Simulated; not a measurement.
Wannier-function calculation, with input and output: TiSe₂

- system: TiSe₂ (P-3m1, 3 atoms in the cell)
- method: maximally localised Wannier functions of PBE bands, plane waves, PAW, no spin polarisation

The structure derives from an entry of the Crystallography Open Database. The geometry comes from this level: r2scan-rvv10. It belongs to a series of runs on one base structure; here: anion s p. Figures and captions count atoms from 1; the log counts them from 0 in places.

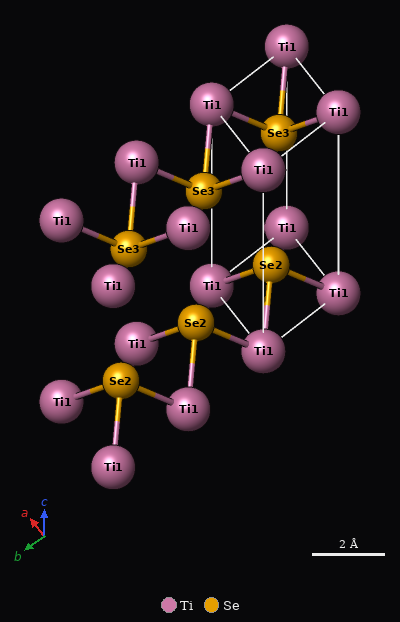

*The input geometry (ball-and-stick view of the cell of the calculation, repeated 1 × 3 × 1, seen at an oblique angle; atoms are numbered from 1 in the order of the input). An atom can appear more than once, as a periodic image.*

Near neighbours in the periodic cell (some may lie outside the picture): Ti has 6 Se at 2.55 Å; Se has 3 Ti at 2.55 Å.

## The input
```yaml
crystal:
  lattice:
    - [3.5420251837, 0.0, 0.0]
    - [-1.7710125918, 3.0674837899, 0.0]
    - [0.0, 0.0, 6.0915063573]
  atoms:
    - { symbol: Ti, position: [0.0, 0.0, 0.0] }
    - { symbol: Se, position: [0.3333333333, 0.6666666667, 0.2498693024] }
    - { symbol: Se, position: [0.6666666667, 0.3333333333, 0.7501306976] }
kpoints:
  mp_grid: { grid: [6, 6, 4] }
  band_path:
    path:
      - [[0.0, 0.0, 0.0], [0.5, 7.014839307269e-18, -1.098768494914e-33], [0.3333333333333, 0.3333333333333, -2.197536989827e-33], [0.0, 0.0, 0.0], [0.0, 3.494275638913e-50, 0.5], [0.5, 7.014839307269e-18, 0.5], [0.3333333333333, 0.3333333333333, 0.5], [0.0, 3.494275638913e-50, 0.5]]
      - [[0.5, 7.014839307269e-18, 0.5], [0.5, 7.014839307269e-18, -1.098768494914e-33]]
      - [[0.3333333333333, 0.3333333333333, 0.5], [0.3333333333333, 0.3333333333333, -2.197536989827e-33]]
    npoints: 10
hamiltonian:
  xc: pbe
scf:
  occupations: { method: fermi_dirac, width: 0.02 }
  n_extra_bands: 6
output:
  forces: false
  stress: false
  eigenvalues: true
  wannier:
    kmesh: [6, 6, 4]
    projections: [{ species: Se, l: s, shell: 4 }, { species: Se, l: p, shell: 4 }]
    minimise: true
    write_hr: true
    conv_tol: 1.0e-08
    max_iter: 3000
```

## File wannier.win
```
! dft wannier90 interface
! projections by site (counted from 0) and shell: 1 4S, 2 4S, 1 4P, 2 4P
! states of the run's bands (counted from 1): 15-22
! their least projectability: 0.6058
num_bands = 8
num_wann  = 8
num_iter  = 2000
conv_tol = 1e-8
conv_window = 5
guiding_centres = true
write_hr = true

begin unit_cell_cart
Ang
       3.5420251836835783  -2.8867471298926876e-11                      0.0
       -1.771012591816789        3.067483789928655                      0.0
                      0.0                      0.0             6.0915063573
end unit_cell_cart

begin atoms_frac
Ti                       0.0                      0.0                      0.0
Se        0.3333333333333333       0.6666666666666666             0.2498693024
Se        0.6666666666666666       0.3333333333333333             0.7501306976
end atoms_frac

mp_grid = 6 6 4
```

Launch command:
```bash
dft run input.yaml --threads 4 --pin off --max-ram 3686MiB --backend cpu --events-out ev --progress --plain --runs-dir out
```

## Log
```
scf.n_extra_bands = 6 over 22 filled bands (N_el = 44.0): the run solves 28 bands
Engine: dft, aarch64-unknown-linux-gnu
Pseudopotentials: kind: paw
Pseudopotential: Ti, paw, valence charge 12, recommended cutoff 420 eV (normal), Ti.paw
Pseudopotential: Se, paw, valence charge 16, recommended cutoff 420 eV (normal), Se.paw
Functional definition: PBE
  parameter kappa = 0.804
  parameter beta = 0.06672455060314922
  exchange = pbe_x(kappa = kappa, mu = beta*pi^2/3)
  correlation = pbe_c(beta = beta)
Crystal: 3 atoms, lattice volume = 66.185 Å³
Basis set: ecut = 420 eV, 1287 PW (Γ)
Bands: 28, of which v1, the nominal top of the filled ones, is band 22 counted from 1 (21 counted from 0)
Symmetry: 12 space group operations
Space group: P-3m1 (ITA 164), of the structure as read, at distance tolerance 4.0e-5 Å
k-points: 24 of 144
Non-local potential: Ti, projectors of the file, l = 0: 3, l = 1: 2, l = 2: 3, l = 3: 1
Non-local potential: Se, projectors of the file, l = 0: 2, l = 1: 2, l = 2: 3, l = 3: 1
PAW form: soft (Blöchl's): semilocal exchange-correlation on the pseudo side does not see the compensation charge
PAW one-centre angular grid: Ti, 590 points (default); XC on 64 Gauss nodes
PAW one-centre angular grid: Se, 590 points (default); XC on 64 Gauss nodes
Initial density: superposition of atomic densities (neutral atoms: chi_scale 0, normalization atom), corrected by the library's trained network
Initial wavefunctions: pseudopotential atomic-orbital guess
Functional: x = pbe(κ = 0.804, μ = 0.2195149727645171), c = pbe(β = 0.06672455060314922)
SCF iter   1: F=—  HF=-13441.164901 eV  |F-HF|=—  |Δ(HF+E_count)|=         —  Δρ=2.37e-3  dr2=7.01e-3  ethr=1.77e-3  ⟨swp⟩=6.0  Hψ=2581  notcnv=0
preconditioner: auto → LDOS  [metal: Δε(μ)=0.014 eV  Ē_g=7.943 eV  σ=0.020 eV  W_gap=0.17  n_scr=22 (ndim 8)  ℏωp=18.3 eV  f_vac=0.045  D(μ)=2.25/eV (n_scr^D=22)  β→1.0]
SCF iter   2: F=—  HF=-13441.165300 eV  |F-HF|=—  |Δ(HF+E_count)|=   3.99e-4  Δρ=1.09e-3  dr2=1.24e-3  ethr=1.59e-5  ⟨swp⟩=2.0  Hψ=1091  notcnv=0  defer=21
SCF iter   3: F=—  HF=-13441.165192 eV  |F-HF|=—  |Δ(HF+E_count)|=   1.08e-4  Δρ=3.62e-4  dr2=1.47e-4  ethr=2.83e-6  ⟨swp⟩=2.2  Hψ=857  notcnv=0  defer=21
SCF iter   4: F=—  HF=-13441.165177 eV  |F-HF|=—  |Δ(HF+E_count)|=   1.59e-5  Δρ=6.80e-5  dr2=5.68e-6  ethr=3.34e-7  ⟨swp⟩=2.3  Hψ=1092  notcnv=0  defer=21
SCF iter   5: F=—  HF=-13441.165179 eV  |F-HF|=—  |Δ(HF+E_count)|=   2.21e-6  Δρ=3.45e-5  dr2=1.02e-6  ethr=1.29e-8  ⟨swp⟩=2.6  Hψ=1032  notcnv=0  defer=21
SCF iter   6: F=-13441.165179 eV  HF=-13441.165179 eV  |F-HF|=5.40e-9  |Δ(HF+E_count)|=   1.77e-7  Δρ=7.22e-6  dr2=3.97e-8  ethr=2.27e-10  ⟨swp⟩=4.8  Hψ=2185  notcnv=0
SCF 1 converged in 6 iterations: F = -13441.165179 eV  dr2 = 3.97e-8
  greatest PAW one-centre occupation: 1.000 electrons in one spin orbital (limit 2), on the Se atom at site 2 (counted from 0), in its partial waves of l = 2
```

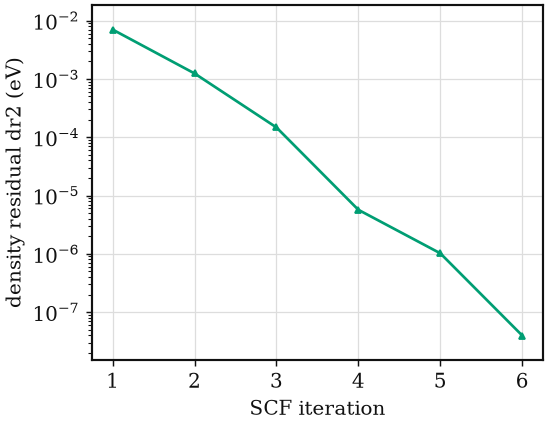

*Convergence of the self-consistent field: density residual dr2 against the SCF iteration.*

The residual falls at every step.

```
NSCF: frozen V_eff on 93 k-points
NSCF: frozen V_eff on 27 k-points
WARN: eigensolver did not converge in 3 slots of this pass, the one above among them; of largest residual over every band (k=16): 1 band(s) unlocked (lowest unlocked band 27, counted from 0; max residual 2.42e-4 eV among the unlocked bands, 2.42e-4 eV over every band); of lowest unlocked band (k=6): band 27
the Wannier pass solved 27 of the 144 points of its mesh, and has the states at the others by symmetry: states obtained by the crystal's operations at points that were solved too leave a residual of 2.74e-13 eV (read by the count's bands and the next), within 1.11e-5 eV
SCF converged after 6 iterations
Free energy (F): -13441.165179 eV
Harris-Foulkes:  -13441.165179 eV  (|F-HF|=5.40e-9)
Internal energy: -13441.162572 eV  (E = F + TS)
E sigma→0 (E₀):  -13441.163875 eV
Entropy (-TS):   -0.002607 eV (-0.869 meV/atom)
Fermi energy:    9.418743 eV
--- Per-component energies (eV) ---
  E_band       = -934.131651
  E_kinetic    = 509.565279
  E_local      = -5906.334590  (includes V_loc(G=0)·N_el)
  E_nonlocal   = -1185.111263
  E_hartree    = 2849.168779
  E_xc         = -306.994829
  E_vxc        = -319.766680  (∫ρ·V_xc dr)
  E_paw        = -4868.931539  (= ΣΔE_a)
  E_vpaw       = 269.174812  (= ΣTr[D̂ρ^β])
  E_aug_tail   = -0.001095  (compensation charges beyond the density's cutoff)
  E_ewald      = -4532.523314
  E_smearing   = -0.002607  (= −TS)
  E_closure    = 0.000000  (closes the sum)
  Σ components = -13441.165179   (vs F -13441.165179, Δ=0.00e0)
--- Band table (eV; the first three rows and the last of 24) ---
  k-point 0: bands = ["-48.2099", "-37.9046", "-37.9046", "-37.9043", "-37.9043", "-37.8897", "-37.8897", "-37.8891", "-37.8891", "-37.8813", "-37.8808", "-24.4435", "-24.4282", "-24.4282", "-4.5311", "-3.1666", "4.1374", "7.0366", "7.0366", "9.4488", "9.8235", "9.8235", "9.8304", "9.8304", "10.0556", "12.7571", "12.7571", "15.0649"]
  k-point 1: bands = ["-48.2099", "-37.9046", "-37.9046", "-37.9042", "-37.9042", "-37.8896", "-37.8896", "-37.8891", "-37.8891", "-37.8812", "-37.8809", "-24.4435", "-24.4282", "-24.4282", "-4.4064", "-3.3687", "4.6574", "7.0580", "7.0580", "8.1953", "9.7318", "9.7318", "9.8266", "9.8266", "10.4759", "12.8911", "12.8911", "15.2314"]
  k-point 2: bands = ["-48.2099", "-37.9046", "-37.9046", "-37.9042", "-37.9042", "-37.8895", "-37.8895", "-37.8893", "-37.8893", "-37.8811", "-37.8810", "-24.4435", "-24.4282", "-24.4282", "-4.2120", "-3.6365", "5.5488", "6.9265", "7.0801", "7.0801", "9.6478", "9.6478", "9.8192", "9.8192", "10.5985", "13.0240", "13.0240", "15.4562"]
  k-point 23: bands = ["-48.2022", "-37.9038", "-37.9033", "-37.9033", "-37.9028", "-37.8899", "-37.8899", "-37.8896", "-37.8892", "-37.8800", "-37.8800", "-24.4890", "-24.4890", "-24.4208", "-2.8130", "-2.8130", "5.1527", "5.1527", "5.5434", "6.3414", "7.2889", "7.2889", "10.4667", "10.6668", "10.6668", "12.7374", "12.7374", "16.3898"]
Wannier search: line search 1 of at most 3000: gauge-dependent spread (as the search counts it) 4.5257588 Å², largest recent change 7.4e-1 Å² and fall left 4.9e-2 Å² against conv_tol 1.0e-8 Å², 0 stops escaped
```

## File wannier.spreads.toml
```
omega_i_ang2 = 14.195297964484155
omega_d_ang2 = 0.04699522937451777
omega_od_ang2 = 2.408699129456924
omega_total_ang2 = 16.6509923233156
least_projectability = 0.6058070576284406
b_vectors_match_mmn = true
n_iter = 31
converged = true
rejected_fitted_steps = 0

[[wannier]]
r = [-0.0000000458370022849349, 2.044989187040239, 1.893676522854325]
spread = 1.9339069958352155

[[wannier]]
r = [1.7710125666286147, 1.0224946009258251, 4.197829836114758]
spread = 1.9339070035367492

[[wannier]]
r = [1.275184350224046, 0.7362280424322779, 5.042563151022597]
spread = 2.1305296999631196

[[wannier]]
r = [-0.4958282327282552, 2.331255745930864, 1.0489431935797706]
spread = 2.1305297098623646

[[wannier]]
r = [0.000000037789363208652566, 1.4724560620594318, 1.0489432222683575]
spread = 2.130529724024628

[[wannier]]
r = [2.2668408330451397, 0.7362280160549821, 5.042563107893852]
spread = 2.130529725895009

[[wannier]]
r = [1.7710126202632857, 1.5950277272894255, 5.042563130176242]
spread = 2.130529731230464

[[wannier]]
r = [0.4958282443302158, 2.3312557784057795, 1.0489432652109856]
spread = 2.130529732967462

[[curvature_check]]
after_line_search = 16
omega_tilde_before_ang2 = 3.0110595101014224
krylov_steps = 44
lowest_ritz_value_ang2 = -1.1833421362265004
residual_ang2 = 1.1407091567313922e-17
settled = true
first_negative_step = 3
curvature_along_ang2 = -1.1632277155237367
angle_rad = 0.7608546264766495
omega_tilde_after_ang2 = 2.7075789415126796
outcome = "escaped"

[[curvature_check]]
after_line_search = 31
omega_tilde_before_ang2 = 2.455694358831442
krylov_steps = 31
lowest_ritz_value_ang2 = 0.6706012096743839
residual_ang2 = 4.154097743753273e-9
settled = true
outcome = "no-negative-curvature"
```

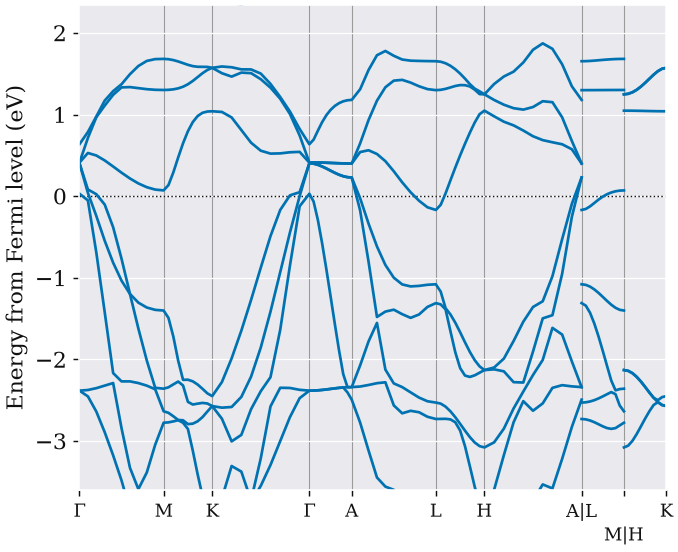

*Band structure along Γ–M–K–Γ–A–L–H–A|L–M|H–K, with energies from the Fermi level.*

Bands cross the Fermi level: a metal at this level of theory.

## Summary

```json
{"quantity": "outcome", "value": "converged"}
{"quantity": "space group (tolerance 0.01 Å)", "value": "P-3m1 (164)"}
{"quantity": "electrons treated", "value": "44"}
{"quantity": "free energy", "value": "−13441.1652 eV"}
{"quantity": "total spread of the Wannier functions", "value": "16.651 Å²"}
{"quantity": "Fermi energy", "value": "9.419 eV"}
{"quantity": "band gap", "value": "none (metallic)"}
{"quantity": "hardware", "value": "4 threads of Arm Neoverse V2, 24 GiB of memory available, shared host"}
{"quantity": "wall time", "value": "2.4 s (CPU time 8.5 s)"}
{"quantity": "peak memory", "value": "0.37 GiB"}
```

## Notes

The program warns: the eigensolver left some states unconverged.
